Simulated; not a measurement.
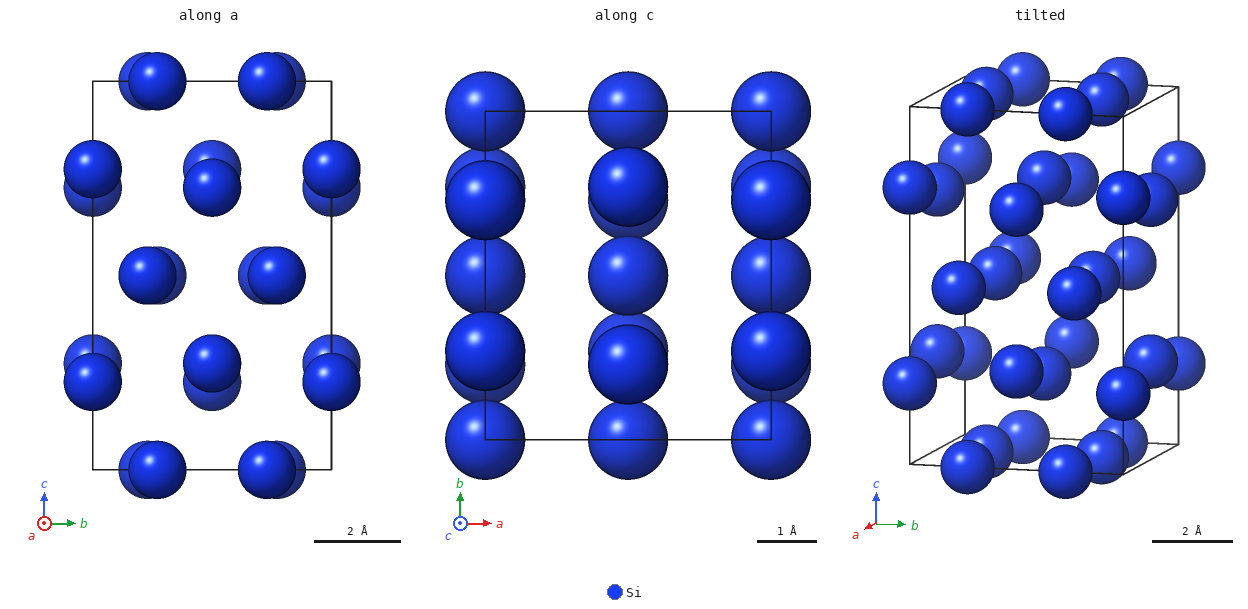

View along the a axis, along the c axis and slightly off an axis, drawn as a spheres-only model. The conventional unit cell is outlined; an atom on or near a face, edge or corner is repeated at each equivalent position. Cell: a = 4.869 Å, b = 5.594 Å, c = 9.104 Å, α = 90.00°, β = 90.00°, γ = 90.00°.

Notes on the structure:

The element is silicon. Space group Fmmm (No. 69), lattice face-centred orthorhombic. The cell holds 16 atoms.

Origin of the cell: a structure listed in the Materials Project. The cell was then strained or its atoms displaced on purpose. It was run through an electronic-structure code as a DFT input.

At this level of theory the run's own cell isn't at rest (stretched, at -5 GPa), so its distances can differ from those at equilibrium, the more so the softer the solid.

Timing: the LDA single point behind this (8 atoms in its input) took 25 s of wall time on 2 threads of Intel Xeon at 2.5 GHz (Skylake/Cascade Lake), with a peak memory of 0.62 GiB. The host was shared, and the program was a development build.
